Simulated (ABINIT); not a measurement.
AlRh: geometry relaxation (part 2 of 2)

The same run, continued: AlRh (Pm-3m, 2 atoms in the cell); Kohn-Sham DFT of a periodic cell, LDA, PseudoDojo NC SR LDA v0.4.1 standard, no spin polarisation (ABINIT 10.8.3); cutoff 1251.72 eV, 7×7×7 k-mesh, fermi-dirac of 0.05 eV. The structure derives from a Materials Project entry.

Geometry of the input (Å; fractional positions):
```
2.9773  0.0000  0.0000
0.0000  2.9773  0.0000
0.0000  0.0000  2.9773
Rh 0.5000  0.5000  0.5000
Al 0.0000  0.0000  0.0000
```

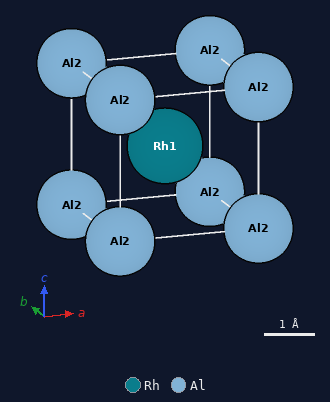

The geometry at step 2 of the log (spheres-only view of the cell of the calculation, seen slightly off an axis; atoms are numbered from 1 in the order of the input).

What the program printed, continued
```
 ------------------------------------------------
 Atom  Sphere_radius  Integrated_density
    1        2.00000         14.16576349
    2        2.00000          0.98386983

---OUTPUT-----------------------------------------------------------------------

 Cartesian coordinates (xcart) [bohr]
  2.79436901602574E+00  2.79436901602574E+00  2.79436901602574E+00
  0.00000000000000E+00  0.00000000000000E+00  0.00000000000000E+00
 Reduced coordinates (xred)
  5.00000000000000E-01  5.00000000000000E-01  5.00000000000000E-01
  0.00000000000000E+00  0.00000000000000E+00  0.00000000000000E+00
 Cartesian forces (fcart) [Ha/bohr]; max,rms= 0.00000E+00 0.00000E+00 (free atoms)
 -0.00000000000000E+00 -0.00000000000000E+00 -0.00000000000000E+00
 -0.00000000000000E+00 -0.00000000000000E+00 -0.00000000000000E+00
 Gradient of E wrt nuclear positions in reduced coordinates (gred)
  0.00000000000000E+00  0.00000000000000E+00  0.00000000000000E+00
  0.00000000000000E+00  0.00000000000000E+00  0.00000000000000E+00
 Scale of Primitive Cell (acell) [bohr]
  5.58873803205147E+00  5.58873803205147E+00  5.58873803205147E+00
 Real space primitive translations (rprimd) [bohr]
  5.58873803205147E+00  0.00000000000000E+00  0.00000000000000E+00
  0.00000000000000E+00  5.58873803205147E+00  0.00000000000000E+00
  0.00000000000000E+00  0.00000000000000E+00  5.58873803205147E+00
 Unitary Cell Volume (ucvol) [Bohr^3]=  1.74558603403316E+02
 Angles (23,13,12)= [degrees]
  9.00000000000000E+01  9.00000000000000E+01  9.00000000000000E+01
 Lengths [Bohr]
  5.58873803205147E+00  5.58873803205147E+00  5.58873803205147E+00
 Stress tensor in cartesian coordinates (strten) [Ha/bohr^3]
  8.30266448440444E-05  0.00000000000000E+00  0.00000000000000E+00
  0.00000000000000E+00  8.30266448440479E-05  0.00000000000000E+00
  0.00000000000000E+00  0.00000000000000E+00  8.30266448440548E-05
 Total energy (etotal) [Ha]= -1.19767952657610E+02

 Difference of energy with previous step (new-old):
           Absolute (Ha)=-5.46610E-04
           Relative     =-4.56392E-06

--- Iteration: ( 3/50) Internal Cycle: (1/1)
--------------------------------------------------------------------------------

---SELF-CONSISTENT-FIELD CONVERGENCE--------------------------------------------

--- !BeginCycle
iteration_state: {dtset: 1, itime: 3, icycle: 1, }
solver: {iscf: 7, nstep: 80, nline: 4, wfoptalg: 0, }
tolerances: {tolvrs: 1.00E-12, }
...

     iter   Etot(hartree)      deltaE(h)  residm     vres2
 ETOT  1  -119.74957054689    -1.197E+02 5.837E+03 1.353E+02
 ETOT  2  -119.71396482518     3.561E-02 9.562E-01 3.594E+02
 ETOT  3  -119.76793522218    -5.397E-02 3.487E-03 6.139E-01
 ETOT  4  -119.76803332288    -9.810E-05 5.666E-06 8.168E-04
 ETOT  5  -119.76803348376    -1.609E-07 2.512E-06 1.638E-05
 ETOT  6  -119.76803348621    -2.453E-09 8.000E-08 2.878E-07
 ETOT  7  -119.76803348629    -8.215E-11 8.206E-08 7.953E-09
 ETOT  8  -119.76803348630    -6.651E-12 2.158E-08 1.226E-12
 ETOT  9  -119.76803348630    -8.669E-13 3.027E-08 1.475E-13

 At SCF step    9       vres2   =  1.47E-13 < tolvrs=  1.00E-12 =>converged.

 Cartesian components of stress tensor (hartree/bohr^3)
  sigma(1 1)= -3.86799587E-06  sigma(3 2)=  0.00000000E+00
  sigma(2 2)= -3.86799587E-06  sigma(3 1)=  0.00000000E+00
  sigma(3 3)= -3.86799587E-06  sigma(2 1)=  0.00000000E+00

--- !ResultsGS
iteration_state: {dtset: 1, itime: 3, icycle: 1, }
comment   : Summary of ground state results
lattice_vectors:
- [  5.5670934,   0.0000000,   0.0000000, ]
- [  0.0000000,   5.5670934,   0.0000000, ]
- [  0.0000000,   0.0000000,   5.5670934, ]
lattice_lengths: [   5.56709,    5.56709,    5.56709, ]
lattice_angles: [ 90.000,  90.000,  90.000, ] # degrees, (23, 13, 12)
lattice_volume:   1.7253830E+02
convergence: {deltae: -8.669E-13, res2:  1.475E-13, residm:  3.027E-08, diffor: null, }
etotal    :  -1.19768033E+02
entropy   :   0.00000000E+00
fermie    :   5.16116422E-01
cartesian_stress_tensor: # hartree/bohr^3
- [ -3.86799587E-06,   0.00000000E+00,   0.00000000E+00, ]
- [  0.00000000E+00,  -3.86799587E-06,   0.00000000E+00, ]
- [  0.00000000E+00,   0.00000000E+00,  -3.86799587E-06, ]
pressure_GPa:   1.1380E-01
xred      :
- [  5.0000E-01,   5.0000E-01,   5.0000E-01, Rh]
- [  0.0000E+00,   0.0000E+00,   0.0000E+00, Al]
cartesian_forces: # hartree/bohr
- [ -0.00000000E+00,  -0.00000000E+00,  -0.00000000E+00, ]
- [ -0.00000000E+00,  -0.00000000E+00,  -0.00000000E+00, ]
force_length_stats: {min:   0.00000000E+00, max:   0.00000000E+00, mean:   0.00000000E+00, }
...

 Integrated electronic density in atomic spheres:
 ------------------------------------------------
 Atom  Sphere_radius  Integrated_density
    1        2.00000         14.21806743
    2        2.00000          1.01502839

---OUTPUT-----------------------------------------------------------------------

 Cartesian coordinates (xcart) [bohr]
  2.78354668118996E+00  2.78354668118996E+00  2.78354668118996E+00
  0.00000000000000E+00  0.00000000000000E+00  0.00000000000000E+00
 Reduced coordinates (xred)
  5.00000000000000E-01  5.00000000000000E-01  5.00000000000000E-01
  0.00000000000000E+00  0.00000000000000E+00  0.00000000000000E+00
 Cartesian forces (fcart) [Ha/bohr]; max,rms= 0.00000E+00 0.00000E+00 (free atoms)
 -0.00000000000000E+00 -0.00000000000000E+00 -0.00000000000000E+00
 -0.00000000000000E+00 -0.00000000000000E+00 -0.00000000000000E+00
 Gradient of E wrt nuclear positions in reduced coordinates (gred)
  0.00000000000000E+00  0.00000000000000E+00  0.00000000000000E+00
  0.00000000000000E+00  0.00000000000000E+00  0.00000000000000E+00
 Scale of Primitive Cell (acell) [bohr]
  5.56709336237992E+00  5.56709336237992E+00  5.56709336237992E+00
 Real space primitive translations (rprimd) [bohr]
  5.56709336237992E+00  0.00000000000000E+00  0.00000000000000E+00
  0.00000000000000E+00  5.56709336237992E+00  0.00000000000000E+00
  0.00000000000000E+00  0.00000000000000E+00  5.56709336237992E+00
 Unitary Cell Volume (ucvol) [Bohr^3]=  1.72538299726086E+02
 Angles (23,13,12)= [degrees]
  9.00000000000000E+01  9.00000000000000E+01  9.00000000000000E+01
 Lengths [Bohr]
  5.56709336237992E+00  5.56709336237992E+00  5.56709336237992E+00
 Stress tensor in cartesian coordinates (strten) [Ha/bohr^3]
 -3.86799586554396E-06  0.00000000000000E+00  0.00000000000000E+00
  0.00000000000000E+00 -3.86799586554396E-06  0.00000000000000E+00
  0.00000000000000E+00  0.00000000000000E+00 -3.86799586553702E-06
 Total energy (etotal) [Ha]= -1.19768033486298E+02

 Difference of energy with previous step (new-old):
           Absolute (Ha)=-8.08287E-05
           Relative     =-6.74877E-07

--- Iteration: ( 4/50) Internal Cycle: (1/1)
--------------------------------------------------------------------------------

---SELF-CONSISTENT-FIELD CONVERGENCE--------------------------------------------

--- !BeginCycle
iteration_state: {dtset: 1, itime: 4, icycle: 1, }
solver: {iscf: 7, nstep: 80, nline: 4, wfoptalg: 0, }
tolerances: {tolvrs: 1.00E-12, }
...

     iter   Etot(hartree)      deltaE(h)  residm     vres2
 ETOT  1  -119.76799573737    -1.198E+02 2.379E-08 2.765E-01
 ETOT  2  -119.76791721296     7.852E-05 9.680E-08 7.665E-01
 ETOT  3  -119.76803349573    -1.163E-04 1.259E-06 9.647E-04
 ETOT  4  -119.76803365470    -1.590E-07 1.312E-08 3.706E-06
 ETOT  5  -119.76803365519    -4.878E-10 4.438E-09 1.797E-08
 ETOT  6  -119.76803365519    -4.420E-12 7.214E-10 1.658E-11
 ETOT  7  -119.76803365519    -5.969E-13 1.124E-09 2.044E-12
 ETOT  8  -119.76803365520    -1.947E-12 2.304E-10 1.643E-15

 At SCF step    8       vres2   =  1.64E-15 < tolvrs=  1.00E-12 =>converged.

 Cartesian components of stress tensor (hartree/bohr^3)
  sigma(1 1)=  6.24450741E-08  sigma(3 2)=  0.00000000E+00
  sigma(2 2)=  6.24450742E-08  sigma(3 1)=  0.00000000E+00
  sigma(3 3)=  6.24450742E-08  sigma(2 1)=  0.00000000E+00

--- !ResultsGS
iteration_state: {dtset: 1, itime: 4, icycle: 1, }
comment   : Summary of ground state results
lattice_vectors:
- [  5.5680462,   0.0000000,   0.0000000, ]
- [  0.0000000,   5.5680462,   0.0000000, ]
- [  0.0000000,   0.0000000,   5.5680462, ]
lattice_lengths: [   5.56805,    5.56805,    5.56805, ]
lattice_angles: [ 90.000,  90.000,  90.000, ] # degrees, (23, 13, 12)
lattice_volume:   1.7262691E+02
convergence: {deltae: -1.947E-12, res2:  1.643E-15, residm:  2.304E-10, diffor: null, }
etotal    :  -1.19768034E+02
entropy   :   0.00000000E+00
fermie    :   5.15778552E-01
cartesian_stress_tensor: # hartree/bohr^3
- [  6.24450741E-08,   0.00000000E+00,   0.00000000E+00, ]
- [  0.00000000E+00,   6.24450742E-08,   0.00000000E+00, ]
- [  0.00000000E+00,   0.00000000E+00,   6.24450742E-08, ]
pressure_GPa:  -1.8372E-03
xred      :
- [  5.0000E-01,   5.0000E-01,   5.0000E-01, Rh]
- [  0.0000E+00,   0.0000E+00,   0.0000E+00, Al]
cartesian_forces: # hartree/bohr
- [ -0.00000000E+00,  -0.00000000E+00,  -0.00000000E+00, ]
- [ -0.00000000E+00,  -0.00000000E+00,  -0.00000000E+00, ]
force_length_stats: {min:   0.00000000E+00, max:   0.00000000E+00, mean:   0.00000000E+00, }
...

 Integrated electronic density in atomic spheres:
 ------------------------------------------------
 Atom  Sphere_radius  Integrated_density
    1        2.00000         14.21918371
    2        2.00000          1.01513932

---OUTPUT-----------------------------------------------------------------------

 Cartesian coordinates (xcart) [bohr]
  2.78402309246770E+00  2.78402309246770E+00  2.78402309246770E+00
  0.00000000000000E+00  0.00000000000000E+00  0.00000000000000E+00
 Reduced coordinates (xred)
  5.00000000000000E-01  5.00000000000000E-01  5.00000000000000E-01
  0.00000000000000E+00  0.00000000000000E+00  0.00000000000000E+00
 Cartesian forces (fcart) [Ha/bohr]; max,rms= 0.00000E+00 0.00000E+00 (free atoms)
 -0.00000000000000E+00 -0.00000000000000E+00 -0.00000000000000E+00
 -0.00000000000000E+00 -0.00000000000000E+00 -0.00000000000000E+00
 Gradient of E wrt nuclear positions in reduced coordinates (gred)
  0.00000000000000E+00  0.00000000000000E+00  0.00000000000000E+00
  0.00000000000000E+00  0.00000000000000E+00  0.00000000000000E+00
 Scale of Primitive Cell (acell) [bohr]
  5.56804618493539E+00  5.56804618493539E+00  5.56804618493539E+00
 Real space primitive translations (rprimd) [bohr]
  5.56804618493539E+00  0.00000000000000E+00  0.00000000000000E+00
  0.00000000000000E+00  5.56804618493539E+00  0.00000000000000E+00
  0.00000000000000E+00  0.00000000000000E+00  5.56804618493539E+00
 Unitary Cell Volume (ucvol) [Bohr^3]=  1.72626906030190E+02
 Angles (23,13,12)= [degrees]
  9.00000000000000E+01  9.00000000000000E+01  9.00000000000000E+01
 Lengths [Bohr]
  5.56804618493539E+00  5.56804618493539E+00  5.56804618493539E+00
 Stress tensor in cartesian coordinates (strten) [Ha/bohr^3]
  6.24450741358584E-08  0.00000000000000E+00  0.00000000000000E+00
  0.00000000000000E+00  6.24450741532057E-08  0.00000000000000E+00
  0.00000000000000E+00  0.00000000000000E+00  6.24450741636140E-08
 Total energy (etotal) [Ha]= -1.19768033655196E+02

 Difference of energy with previous step (new-old):
           Absolute (Ha)=-1.68898E-07
           Relative     =-1.41021E-09

 At Broyd/MD step   4, gradients are converged :
  max grad (force/stress) = 6.2445E-06 < tolmxf= 2.0000E-05 ha/bohr (free atoms)

================================================================================

 ----iterations are completed or convergence reached----

 Mean square residual over all n,k,spin=   12.536E-13; max=  23.040E-11
 reduced coordinates (array xred) for    2 atoms
       0.500000000000      0.500000000000      0.500000000000
       0.000000000000      0.000000000000      0.000000000000
 rms dE/dt=  0.0000E+00; max dE/dt=  0.0000E+00; dE/dt below (all hartree)
    1       0.000000000000      0.000000000000      0.000000000000
    2       0.000000000000      0.000000000000      0.000000000000

 cartesian coordinates (angstrom) at end:
    1      1.47324157416214     1.47324157416214     1.47324157416214
    2      0.00000000000000     0.00000000000000     0.00000000000000

 cartesian forces (hartree/bohr) at end:
    1     -0.00000000000000    -0.00000000000000    -0.00000000000000
    2     -0.00000000000000    -0.00000000000000    -0.00000000000000
 frms,max,avg= 0.0000000E+00 0.0000000E+00   0.000E+00  0.000E+00  0.000E+00 h/b

 cartesian forces (eV/Angstrom) at end:
    1     -0.00000000000000    -0.00000000000000    -0.00000000000000
    2     -0.00000000000000    -0.00000000000000    -0.00000000000000
 frms,max,avg= 0.0000000E+00 0.0000000E+00   0.000E+00  0.000E+00  0.000E+00 e/A
 length scales=  5.568046184935  5.568046184935  5.568046184935 bohr
              =  2.946483148324  2.946483148324  2.946483148324 angstroms
 Fermi (or HOMO) energy (hartree) =   0.51578   Average Vxc (hartree)=  -0.47769
 Eigenvalues (hartree) for nkpt=  20  k points:
 kpt#   1, nband= 14, wtk=  0.00292, kpt=  0.0000  0.0000  0.0000 (reduced coord)
  -2.37709   -1.19839   -1.19839   -1.19839    0.11120    0.32699    0.32699    0.45371
   0.45371    0.45371    0.70625    0.70625    0.70625    0.87817
      occupation numbers for kpt#   1
   2.00000    2.00000    2.00000    2.00000    2.00000    2.00000    2.00000    2.00000
   2.00000    2.00000    0.00000    0.00000    0.00000    0.00000
 prteigrs : prtvol=0 or 1, do not print more k-points.

--- !EnergyTerms
iteration_state     : {dtset: 1, itime: 4, icycle: 1, }
comment             : Components of total free energy in Hartree
kinetic             :  3.98906223637460E+01
hartree             :  2.83470331986497E+01
xc                  : -2.00950025179447E+01
Ewald energy        : -8.32708715973813E+01
psp_core            :  2.56826120734727E+00
local_psp           : -9.44417887598022E+01
non_local_psp       :  7.23385219605802E+00
internal            : -1.19767893909327E+02
'-kT*entropy'       : -1.39745868946840E-04
total_energy        : -1.19768033655196E+02
total_energy_eV     : -3.25905422371319E+03
band_energy         : -7.58953713950337E+00
...

 Cartesian components of stress tensor (hartree/bohr^3)
  sigma(1 1)=  6.24450741E-08  sigma(3 2)=  0.00000000E+00
  sigma(2 2)=  6.24450742E-08  sigma(3 1)=  0.00000000E+00
  sigma(3 3)=  6.24450742E-08  sigma(2 1)=  0.00000000E+00

-Cartesian components of stress tensor (GPa)         [Pressure= -1.8372E-03 GPa]
- sigma(1 1)=  1.83719751E-03  sigma(3 2)=  0.00000000E+00
- sigma(2 2)=  1.83719751E-03  sigma(3 1)=  0.00000000E+00
- sigma(3 3)=  1.83719751E-03  sigma(2 1)=  0.00000000E+00

== END DATASET(S) ==============================================================
================================================================================

 -outvars: echo values of variables after computation  --------
            acell      5.5680461849E+00  5.5680461849E+00  5.5680461849E+00 Bohr
           etotal     -1.1976803366E+02
            fcart     -0.0000000000E+00 -0.0000000000E+00 -0.0000000000E+00
                      -0.0000000000E+00 -0.0000000000E+00 -0.0000000000E+00
           strten      6.2445074136E-08  6.2445074153E-08  6.2445074164E-08
                       0.0000000000E+00  0.0000000000E+00  0.0000000000E+00
           xangst      1.4732415742E+00  1.4732415742E+00  1.4732415742E+00
                       0.0000000000E+00  0.0000000000E+00  0.0000000000E+00
             xred      5.0000000000E-01  5.0000000000E-01  5.0000000000E-01
                       0.0000000000E+00  0.0000000000E+00  0.0000000000E+00
 Calculation completed.
```

Trajectory as extended XYZ (Å, eV, eV/Å), 4 frames, from step=0 to step=3
```
2
Lattice="2.9773 0.0000 0.0000 0.0000 2.9773 0.0000 0.0000 0.0000 2.9773" Properties=species:S:1:pos:R:3:forces:R:3 step=0 energy=-3259.03715
Rh    1.4887    1.4887    1.4887    0.0000   0.0000   0.0000
Al    0.0000    0.0000    0.0000    0.0000   0.0000   0.0000
2
Lattice="2.9574 0.0000 0.0000 0.0000 2.9574 0.0000 0.0000 0.0000 2.9574" Properties=species:S:1:pos:R:3:forces:R:3 step=1 energy=-3259.05202
Rh    1.4787    1.4787    1.4787    0.0000   0.0000   0.0000
Al    0.0000    0.0000    0.0000    0.0000   0.0000   0.0000
2
Lattice="2.9460 0.0000 0.0000 0.0000 2.9460 0.0000 0.0000 0.0000 2.9460" Properties=species:S:1:pos:R:3:forces:R:3 step=2 energy=-3259.05422
Rh    1.4730    1.4730    1.4730    0.0000   0.0000   0.0000
Al    0.0000    0.0000    0.0000    0.0000   0.0000   0.0000
2
Lattice="2.9465 0.0000 0.0000 0.0000 2.9465 0.0000 0.0000 0.0000 2.9465" Properties=species:S:1:pos:R:3:forces:R:3 step=3 energy=-3259.05422
Rh    1.4732    1.4732    1.4732    0.0000   0.0000   0.0000
Al    0.0000    0.0000    0.0000    0.0000   0.0000   0.0000
```

Results in brief

```json
{"quantity": "outcome", "value": "converged"}
{"quantity": "space group (tolerance 0.01 Å)", "value": "Pm-3m (221)"}
{"quantity": "electrons treated", "value": "20"}
{"quantity": "free energy", "value": "−3259.0542 eV"}
{"quantity": "Fermi energy", "value": "14.035 eV"}
{"quantity": "gap on the k-point mesh", "value": "none (metallic)"}
{"quantity": "pressure", "value": "0.00 GPa"}
{"quantity": "final volume", "value": "25.58 Å³"}
{"quantity": "largest force (length of the vector) at the end", "value": "under 0.001 eV/Å"}
{"quantity": "final cell", "value": "a = 2.946 Å, b = 2.946 Å, c = 2.946 Å, α = 90.00°, β = 90.00°, γ = 90.00°"}
{"quantity": "hardware", "value": "1 thread of Arm Neoverse V1, 112 GiB of memory available, shared host"}
```
